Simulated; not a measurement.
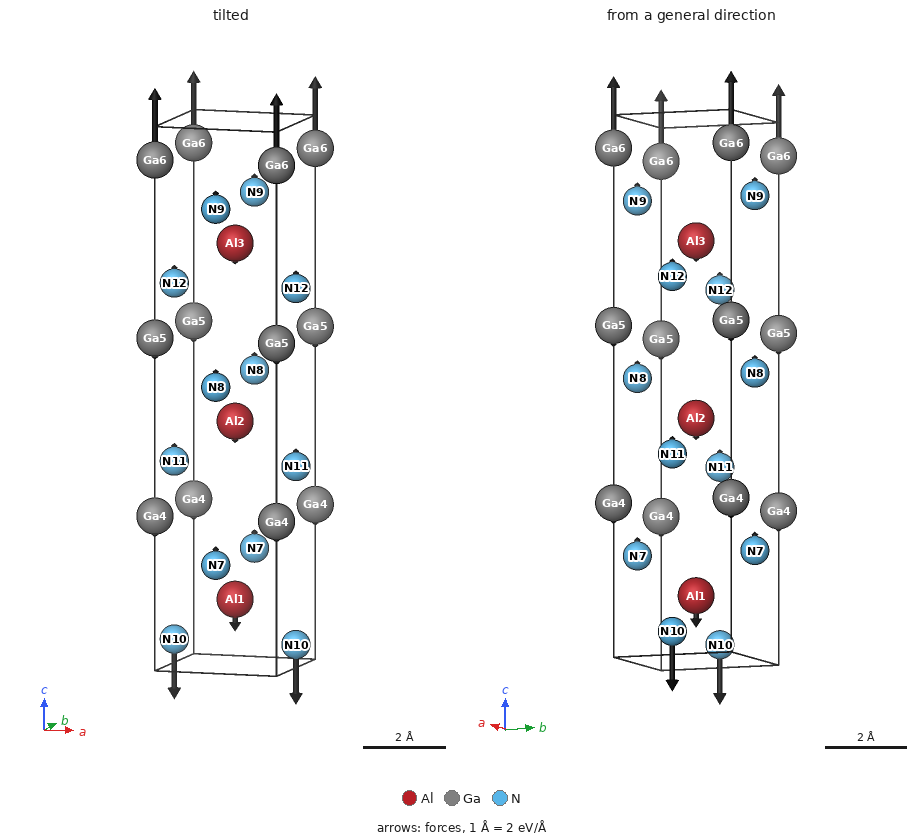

We look at a spheres-only model of the crystal slightly off an axis and from a general direction. Thin lines show the simulation cell, with boundary atoms drawn in all their periodic places. The arrows are the computed forces on the atoms.

System: AlGaN$_{2}$. Method used: DFT r2SCAN, scalar-relativistic, plane waves, PAW. It ran with a 500 eV plane-wave basis, Brillouin-zone sampling on a 7×7×2 mesh, Gaussian smearing of 0.05 eV, no spin polarisation.

Would an optimiser stop at this geometry?

Answer. No. The atoms still feel forces of up to about 2.7 eV/Å, far above a usual threshold of 0.01 to 0.03 eV/Å.

The structure comes from a structure listed in the Materials Project. The crystal was then opened or pressed together across a cut. It went into a calculation with the program.

Timing: the r2SCAN single point behind this (12 atoms in its input) took 19 s (wall time) on 2 threads of AMD EPYC 7R32 (Zen 2), with a peak memory of 0.72 GiB. The host was shared with other jobs. The program was a development build.
